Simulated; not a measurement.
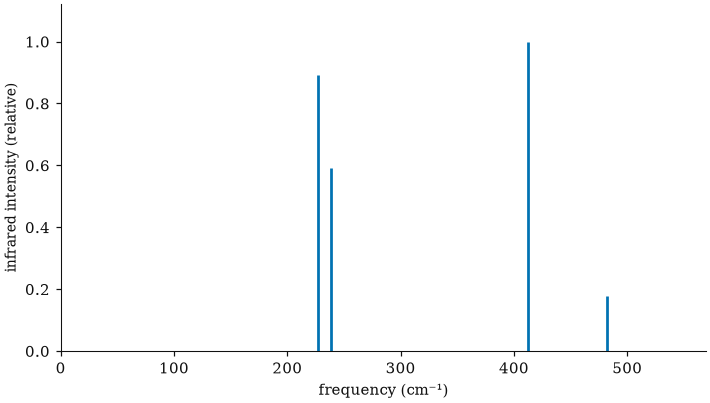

Infrared spectrum of the zone-centre phonons for YOF, space group R-3m (No. 166). The spectrum is scaled to its strongest line. These are zero-field (TO) frequencies; inactive modes don't show.

The strongest infrared line is at 412.2 cm⁻¹, followed by 227.2 (89 % of it), 239.0 (59 % of it) and 482.0 (18 % of it).

Computed with an electronic-structure code: perturbation theory at the zone centre of a relaxed insulator, optical modes (intensities summed over a level), dielectric tensors and Born charges, a negative frequency is imaginary, spin-unpolarised plane waves. Level: PBEsol.

- periodic directions: 3
- potentials: PAW
- wave cutoff: 420 eV
- k mesh: 6×6×6

Structure:
```yaml
crystal:
  lattice:
    - [1.88704, 1.08948, 6.27336]
    - [-1.88704, 1.08948, 6.27336]
    - [0.00000, -2.17897, 6.27336]
  atoms:
    - { symbol: Y, position: [0.24127, 0.24127, 0.24127] }
    - { symbol: Y, position: [0.75873, 0.75873, 0.75873] }
    - { symbol: O, position: [0.12153, 0.12153, 0.12153] }
    - { symbol: O, position: [0.87847, 0.87847, 0.87847] }
    - { symbol: F, position: [0.36985, 0.36985, 0.36985] }
    - { symbol: F, position: [0.63015, 0.63015, 0.63015] }
```

Keep in mind: empty bands loosely converged; reference bands not vouched for.

Run time: the PBEsol phonon run behind this needed 83 s (wall time) on one NVIDIA H100 GPU, with 2 threads of AMD EPYC 7R13 (Zen 3). The host was shared with other jobs. The program was a development build.
